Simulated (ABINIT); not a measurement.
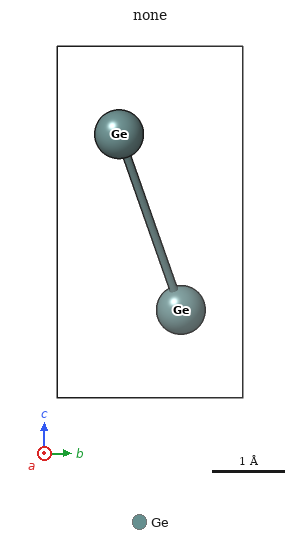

Solid Ge (set up in Cmcm), relaxed (cell and atoms) with several dispersion corrections. The picture shows the result with none. Style: ball-and-stick. Shown: the cell of the calculation, along the a axis.

Computed with ABINIT 10.8.3: PBE, JTH PAW PBE v2.0. Settings: plane-wave cutoff 598.7 eV; k-point mesh 6 × 6 × 4; occupations fermi-dirac; smearing width 0.05 eV; optimiser BFGS; force threshold 0.02 eV/Å; no spin polarisation.

| dispersion correction | volume (Å³/atom) | a (Å) | c (Å) |
| --- | --- | --- | --- |
| D3(BJ) | ? | ? | ? |
| none | 19.219 | 3.006 | 4.923 |
| D4 | 18.347 | 2.964 | 4.832 |
| D3 | 18.707 | 2.982 | 4.867 |

Question: Fill in the missing row.

Answer: With D3(BJ) the volume falls between D4 (18.347) and D3 (18.707). The calculation gives 18.349 Å³/atom (a = 2.964 Å, c = 4.833 Å). In order of volume: D4 ≈ D3(BJ) < D3 < none; the spread is 4.8 %.

Whether another phase lies lower wasn't checked.

Wall-clock times with 2 atoms in the input: PBE+D3(BJ) cell relaxation, 1.8 min; PBE+D4 cell relaxation, 1.8 min; PBE+D3 cell relaxation, 2.3 min; PBE cell relaxation, 3.5 min. They ran on one thread of Arm Neoverse V1. The times give a sense of scale, and aren't a controlled comparison. The hosts were shared, so the times are rough.
